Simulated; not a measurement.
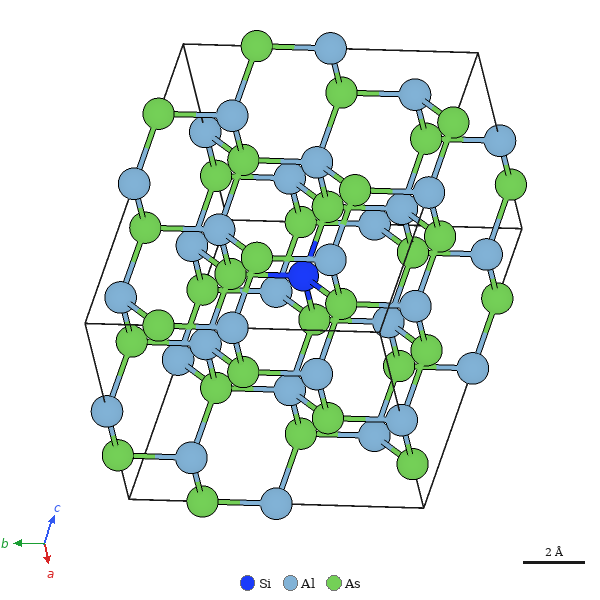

Ball-and-stick drawing of the structure, looking from a general direction. Atoms at the boundary of the supercell (the box) are drawn once for each face, edge or corner they touch. The host is AlAs, in a cell of 32 sites, and the cell carries a charge of -1.

> What defect is present?

Silicon on an aluminium site (a substitutional impurity). It is bonded to four As in a tetrahedral arrangement at about 2.5 Å.

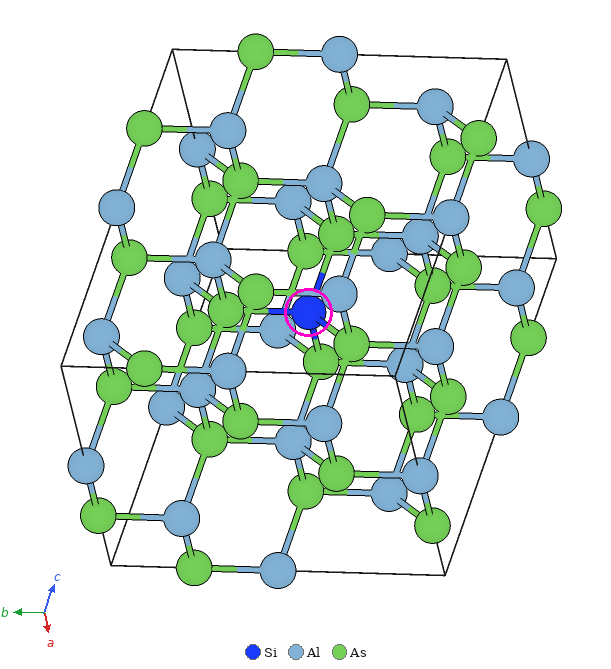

The same cell with a ring at the defect's site.

The atoms were relaxed in the host's cell with DFT PBE, scalar-relativistic, plane waves, PAW.

Timing: the PBE relaxation behind this (32 atoms in its input) took 33 s on 4 threads (processor not recorded). The program was a development build.
